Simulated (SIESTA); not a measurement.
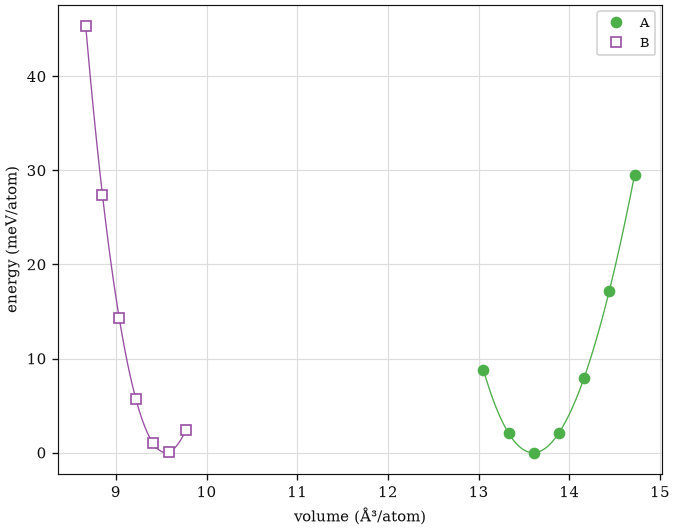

The figure compares two calculations of the energy against volume, each curve from its own zero. The first is for MgO, space group Fm-3m (No. 225).

The cell holds 2 atoms.

Computed with SIESTA 5.4.2: DFT in numerical atomic orbitals with pseudopotentials, no spin polarisation; energies at scaled volumes of the given cell, shape and fractions fixed, counted from the fit's minimum, third-order Birch-Murnaghan fit. Level: PBEsol.

| setting | value |
| --- | --- |
| k mesh | 11×11×11 |
| occupations | Fermi–Dirac |
| smearing width | 0.05 eV |
| potentials | PseudoDojo 0.4 standard, converted to PSML, two zetas on semicore shells |
| program settings | basis DZP, mesh cutoff 800 Ry |

In the second, Mg is replaced by Ca on all its sites, which gives CaO in the same structure. The second calculation uses k mesh 10×10×10.

**Which of A and B is the second calculation, and what did the change do?**

A. The equilibrium volume rises from 9.55 to 13.60 Å³/atom (+42 %) and the bulk modulus falls from 152 to 118 GPa (−22 %).

For both, limits of the calculation: mulliken charges of long orbitals.

V0 and the bulk modulus come from third-order Birch–Murnaghan fits.

Of two timed runs behind this (PBEsol equation of state; inputs of 2 atoms), the shorter took 3.5 min of wall time and the longer 7.4 min, on one thread of Arm Neoverse V2 or Intel Xeon Platinum 8375C (Ice Lake). The hosts were shared with other jobs.
